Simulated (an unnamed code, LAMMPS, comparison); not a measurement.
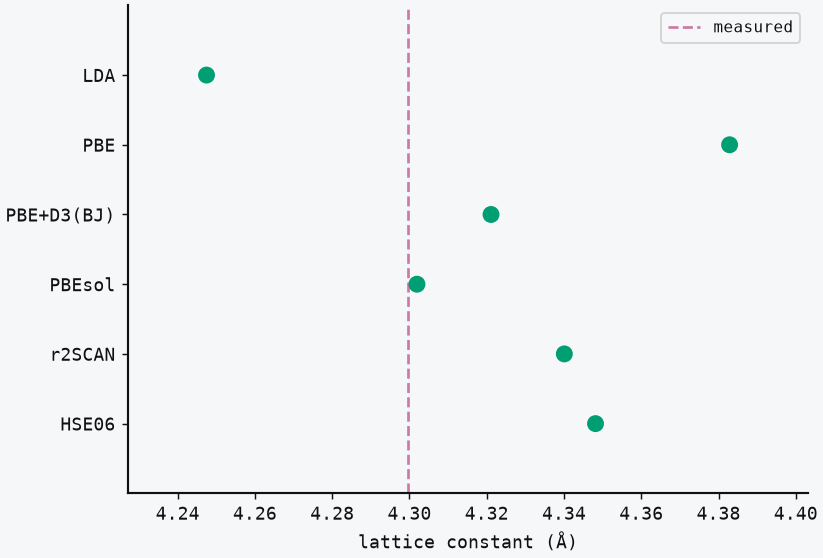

The picture above shows the lattice constant a (P6_3mc, standard setting) by several levels of theory beside the measured value for CdSe (wurtzite), space group P6_3mc (No. 186).

How it was computed, with the unnamed code: density functional and related methods for the ideal system with static nuclei, beside a published experiment.

The measurement: X-ray total scattering PDF refinement; bulk CdSe powder, reprocessed earlier synchrotron data.

Settings: LDA: 420 eV, k mesh 9×9×6, own relaxed cell; PBE: 420 eV, k mesh 9×9×6, own relaxed cell; PBE+D3(BJ): 420 eV, k mesh 9×9×6, own relaxed cell; PBEsol: 420 eV, k mesh 9×9×6, own relaxed cell; r2SCAN: 500 eV, k mesh 9×9×4, own relaxed cell; HSE06: 420 eV, k mesh 6×6×2, own relaxed cell.

Question: What is the measured value?

Answer: The measured value is 4.2996 Å.

Question: Which level comes nearest, and how far is each from the measurement?

Answer: Nearest: PBEsol. From nearest to farthest: PBEsol 4.302 (+0.1 %); PBE+D3(BJ) 4.321 (+0.5 %); r2SCAN 4.340 (+0.9 %); HSE06 4.348 (+1.1 %); LDA 4.247 (−1.2 %); PBE 4.383 (+1.9 %) (values in Å).

Question: Do the levels err to one side?

Answer: The measurement lies within the span of the levels: LDA falls short and PBE overshoots, the usual pattern of over- and underbinding.

Caveats: about the measurement: bulk sample; PDF refinement value without reported uncertainty; measurement temperature not stated in passage; about the measurement and the calculation: same hexagonal a of wurtzite CdSe; measured on bulk powder at an unstated temperature, computed with static nuclei; runs made as convergence tests (coarser mesh, lower cutoff, thinner slab) are left out here.

Notes kept with the whole set of runs made for this paper; some concern runs or levels that aren't shown here:
- Warning in the output of PBE, cutoff lowered to 240 eV probe on 6×6×4, PBE, cutoff lowered to 240 eV relax on 9×9×4, PBE, cutoff lowered to 240 eV relax on 9×9×6, PBE, cutoff lowered to 240 eV tight on 9×9×6: Warning: basis.ecutwfc = 240 eV is below the records' recommended 420 eV, and the density's cutoff is lower with it unless basis.ecutrho_ratio is high enough to keep the records' density cutoff: compare with a run at a higher cutoff
- Levels with a program named in square brackets are cheap methods (force fields, semi-empirical and tight-binding models, small bases), run as shipped; force fields were fitted by their makers to measured properties of such substances, so their agreement is no prediction.
- The levels marked 'coarse k mesh' or 'cutoff lowered' are unconverged on purpose, to show what the saving costs.
- The runs used are flagged as follows: the cutoff lies below the one recommended for the datasets (PBE, cutoff lowered to 240 eV probe on 6×6×4, PBE, cutoff lowered to 240 eV relax on 9×9×4, PBE, cutoff lowered to 240 eV relax on 9×9×6, PBE, cutoff lowered to 240 eV tight on 9×9×6).
- A check of the database entry that serves as start cell says: inner coordinate of an old entry. It is no reference to that extent; relaxed levels don't depend on it.
- Finished on this crystal but giving none of the quantities compared: PBEsol+SOC, G0W0 on PBE, HSE06+SOC, LC-wPBE.
- A G0W0 on PBE run 'gw' ended as timeout; a repeat with other settings finished and is the one used.

Timing: 19 of the runs behind this (inputs of 4 atoms), on 1 to 4 threads of various AMD EPYC, Arm Neoverse and Intel Xeon processors. Of these: PBEsol single point in the unnamed code, 1 s on 4 threads; PBE single point in the unnamed code (2 runs), 4 to 7.8 s each on one thread; PBEsol cell relaxation in the unnamed code (2 runs), 6.3 to 9.9 s each on 4 threads; r2SCAN cell relaxation in the unnamed code, 24 s on 4 threads; PBE cell relaxation in the unnamed code (7 runs), 15 s to 8 min each on 1 to 2 threads; PBE+D3(BJ) cell relaxation in the unnamed code, 61 s on 2 threads. Each time covers all that its run computed. The hosts were shared with other jobs. The unnamed code was a development build.
